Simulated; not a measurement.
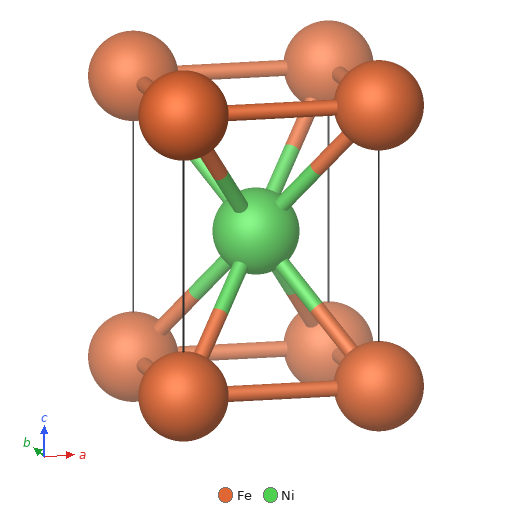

System: FeNi, space group P4/mmm (No. 123). The picture shows the conventional cell.

Input of the run:
```
crystal:
  lattice:
    - [2.5155044067, 0.0, 0.0]
    - [0.0, 2.5155044067, 0.0]
    - [0.0, 0.0, 3.578401542]
  atoms:
    - { symbol: Fe, position: [0.0, 0.0, 0.0], spin: 2.93 }
    - { symbol: Ni, position: [0.5, 0.5, 0.5], spin: 0.76 }
basis:
  ecutwfc: 420
kpoints:
  mp_grid: { grid: [22, 22, 16] }
hamiltonian:
  xc: pbe
scf:
  occupations: { method: gaussian, width: 0.2 }
output:
  eigenvalues: true
  populations: true
magnetization:
  spin_polarized: true
phonons:
  method: dfpt
  eigenvectors: true
```

Run as:
```bash
dft run input.yaml --threads 1 --pin off --max-ram 2560MiB --backend cpu --events-out ev --progress --plain --runs-dir out
```

Method: harmonic phonon frequencies at the zone centre with atoms at rest in the given cell, without the long-range term of polar modes, the three translations left out, imaginary frequencies are negative; plane waves with PAW datasets, Γ-centred k mesh. Level: PBE, collinear spin. The state reached is ferromagnetic.

```csv
setting,value
wave cutoff,420 eV
k mesh,22×22×16
occupations,Gaussian
smearing width,0.2 eV
pressure,0 GPa
phonon method,linear response
```

What does the calculation give for the zone-centre optical phonon frequencies (the three acoustic modes are left out)?

No frequency is imaginary, so the structure is stable to these displacements (zone-boundary modes weren't tested here). The highest mode lies at 285.6 cm⁻¹. The optical modes lie at 202.1 (×2), 285.6 cm⁻¹.

```
frequency (cm⁻¹)
           202.1
           202.1
           285.6
```

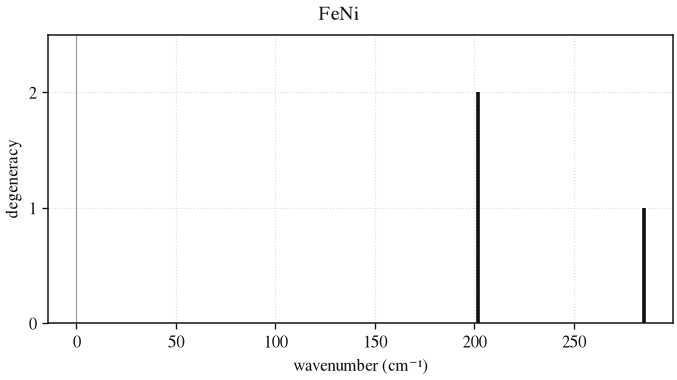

Limits of the calculation: metal sensitive to the k mesh.

Time and hardware: the PBE phonon run behind this took 16 min of wall time on one thread of Intel Xeon at 2.7 GHz, with a peak memory of 2.2 GiB. The host was shared with other jobs. The program was a development build.
